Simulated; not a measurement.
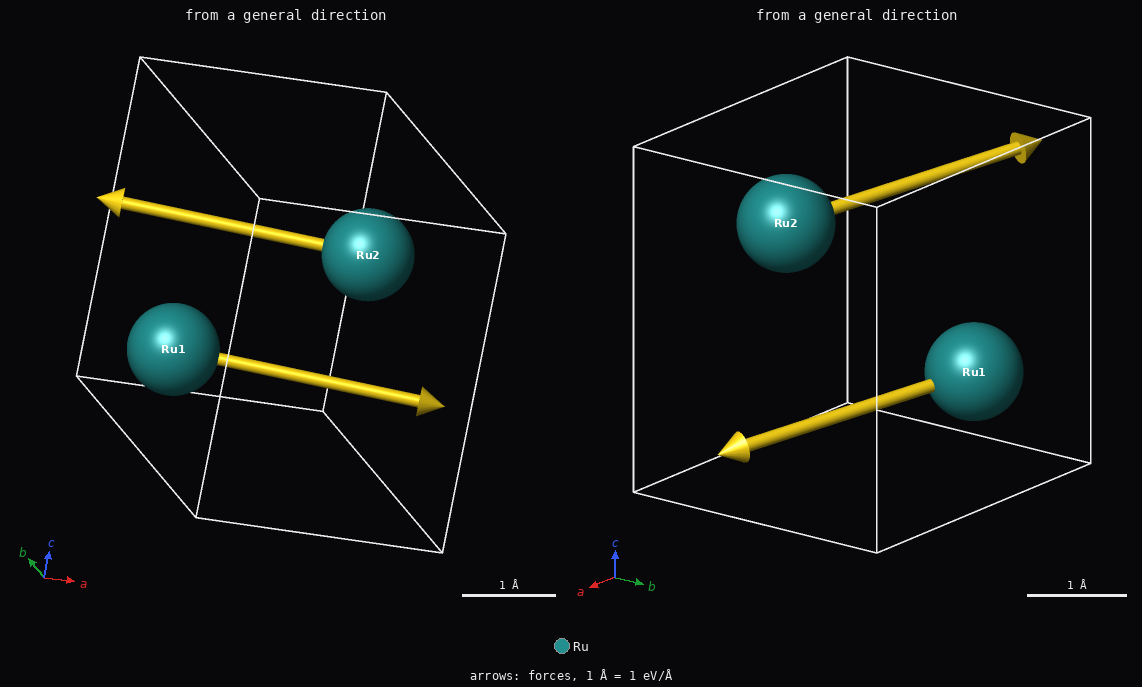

Structure drawing (spheres-only), viewed from two general directions. One simulation cell is framed, with atoms on its boundary repeated. The arrows are the computed forces on the atoms.

System: Ru. Calculation details: unnamed code, DFT PBE, scalar-relativistic, plane waves, PAW; a plane-wave cutoff of 420 eV, 24×24×12 k-mesh, Gaussian smearing of 0.15 eV, no spin polarisation.

Q: Are the atoms in equilibrium?

A: No. The atoms still feel forces of up to about 2.5 eV/Å, far above a usual threshold of 0.01 to 0.03 eV/Å.

Q: Name the atom under the greatest force.

A: Ru1 and Ru2, about 2.5 eV/Å.

The cell started as a structure as deposited in the Crystallography Open Database. The cell was then strained or its atoms displaced on purpose. It went into a calculation with the program.

The PBE single point behind this (2 atoms in its input) took 32 s of wall time on one thread of Intel Xeon Platinum 8488C (Sapphire Rapids), with a peak memory of 1.1 GiB. The host was shared with other jobs. The program was a development build.
